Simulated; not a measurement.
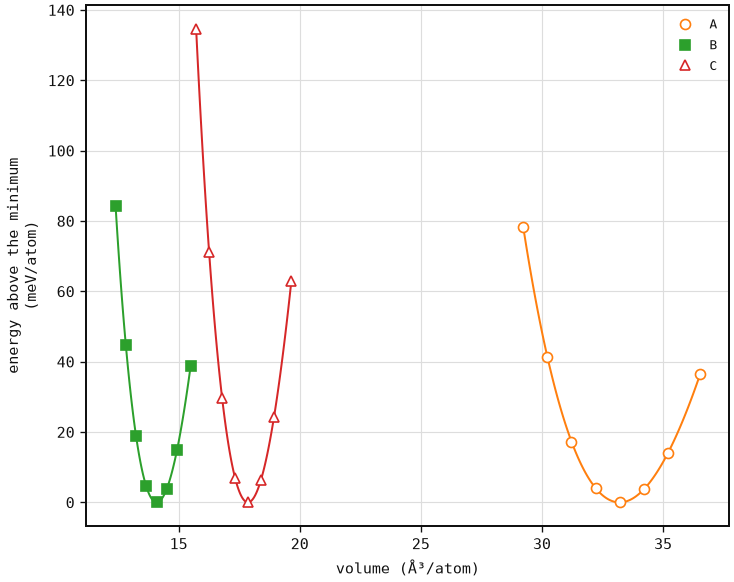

The plot gives the computed energy above the minimum against volume, with one curve for each compound, for BaS, CaO and ZrS (all in space group Fm-3m (No. 225)). The labels are replaced by letters.

Calculation: third-order Birch-Murnaghan fit to density functional energies at scaled volumes of the given relaxed cell, shape and atoms relaxed at each volume (as far as symmetry leaves them free); energies count from the fitted minimum; plane waves with PAW datasets, Γ-centred k mesh. Level: PBE, no spin polarisation.

- wave cutoff: 420 eV
- occupations: Gaussian

Which letter stands for which compound?

A: BaS; B: CaO; C: ZrS.

Cost: 24 of the runs behind this took 1.1 to 16 s of wall time each (median 1.8 s), on one thread of various AMD EPYC and Arm Neoverse processors. Shared hosts; development build.
